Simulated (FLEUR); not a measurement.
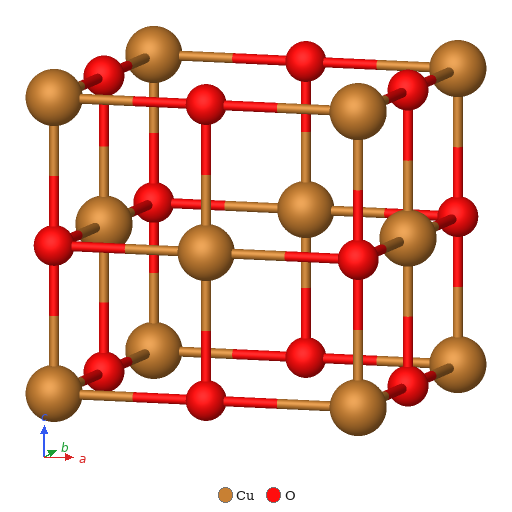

System: CuO, space group P4/mmm (No. 123). The picture shows the conventional cell.

Structure:
```
Cu O
1.0
     4.16094    0.00000    0.00000
     0.00000    4.16094    0.00000
     0.00000    0.00000    3.88764
Cu O
3 3
Direct
  0.50000 0.00000 0.50000
  0.00000 0.50000 0.50000
  0.00000 0.00000 0.00000
  0.00000 0.00000 0.50000
  0.50000 0.00000 0.00000
  0.00000 0.50000 0.00000
```

Calculation (FLEUR MaX-R8.1 (later development tree)): all-electron LAPW DFT, no spin polarisation; energies at scaled volumes of the given cell, shape and fractions fixed, counted from the fit's minimum, third-order Birch-Murnaghan fit. Level: PBEsol.

```tsv
setting	value
k mesh	7×7×7
occupations	Fermi–Dirac
smearing width	0.05 eV
potentials	all electron
program settings	basis FLAPW, kmax 5.24 1/bohr
```

What does the calculation give for the energy against volume? The volume takes the values 10.54, 10.77, 11.22, 11.67, 11.89 Å³/atom.

A third-order Birch–Murnaghan fit gives V0 = 10.81 Å³/atom, B0 = 163 GPa and B′ = 4.6. The energy is 3.43 meV/atom at volume 10.54 Å³/atom and 45.97 meV/atom at 11.89 Å³/atom; the lowest computed point is at volume 10.77 Å³/atom (0.06 meV/atom).

```tsv
volume (Å³/atom)	energy (meV/atom)
10.54	3.43
10.77	0.06
11.22	7.35
11.67	29.91
11.89	45.97
```

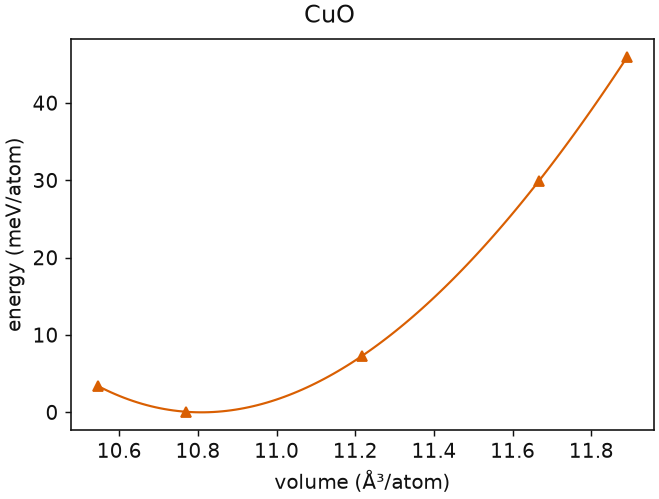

Keep in mind: the atomic fractions, and in a volume scan the shape, are frozen while scaling, which makes layered, chain and framework solids too stiff.
